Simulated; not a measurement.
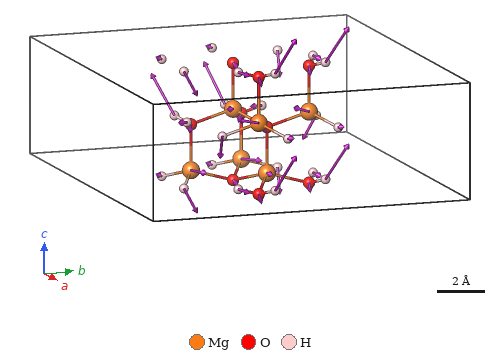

A relaxation of a wire of composition Mg3H8O3. The starting structure is drawn; purple arrows show the displacements (the part carried along by the change of the cell is left out), at their true length.

A ball-and-stick model of the cell of the calculation, with the vacuum cut short (origin shifted), seen slightly off an axis.

Case: wire along [0 0 1], 12 atoms a period, capped with H.

All numbers below come from DFT PBE, scalar-relativistic, plane waves, PAW. Settings: plane-wave cutoff 420 eV; k-point mesh 1 × 1 × 7; occupations gaussian; smearing width 0.05 eV; no spin polarisation; cell relaxed at fixed a, b, alpha, beta, gamma; force threshold 0.02 eV/Å; at most 45 steps.

> Which element moves most?

Hydrogen: up to 2.14 Å, against 1.07 Å for magnesium.

> What did the optimiser do to the structure, and how much energy did it gain?

The largest moves relative to the centre of the atoms, 2.14 Å, are those of H atoms. Largest moves by element: H 2.14 Å, Mg 1.07 Å, O 0.47 Å. Along the periodic axis the drawn cell goes c 5.118 → 5.163 Å (+0.9 %). Near-neighbour distances that change, for instance: H–O 0.970 → 3.210 Å, H–Mg 3.924 → 1.986 Å, H–H 2.473 → 0.753 Å, H–Mg 1.720 → 3.111 Å. New near contacts form, among them: H–H (2.47 → 0.75 Å), H–Mg (3.92 → 1.99 Å). Near contacts open, among them: H–Mg (1.72 → 3.11 Å), H–O (0.97 → 3.21 Å). Bond angles that change, for instance: O–Mg–H 106.1° → 145.5°, Mg–O–Mg 112.6° → 88.3°, Mg–O–Mg 106.1° → 128.7°. The energy falls by 9.387 eV per cell of the calculation in 31 accepted moves (35 points after the start). The largest force component goes from 1.4 to 0.011 eV/Å. The line search rejected the trial steps at points 9, 25, 29 of the run, counted from 0. The SCF was repeated once at an unchanged geometry on a basis and grid sized afresh for the cell, which shifted the energy by 6.5 meV per cell of the calculation at most.

Cost: the PBE cell relaxation behind this (28 atoms in its input) took 6.8 min on 4 threads of Intel Xeon 6975P-C (Granite Rapids), with a peak memory of 2.4 GiB. The command was `dft run input.yaml --threads 4 --pin off --max-ram 11264MiB --backend cpu --events-out ev --progress --plain --runs-dir out`. The host was shared, and the program was a development build.
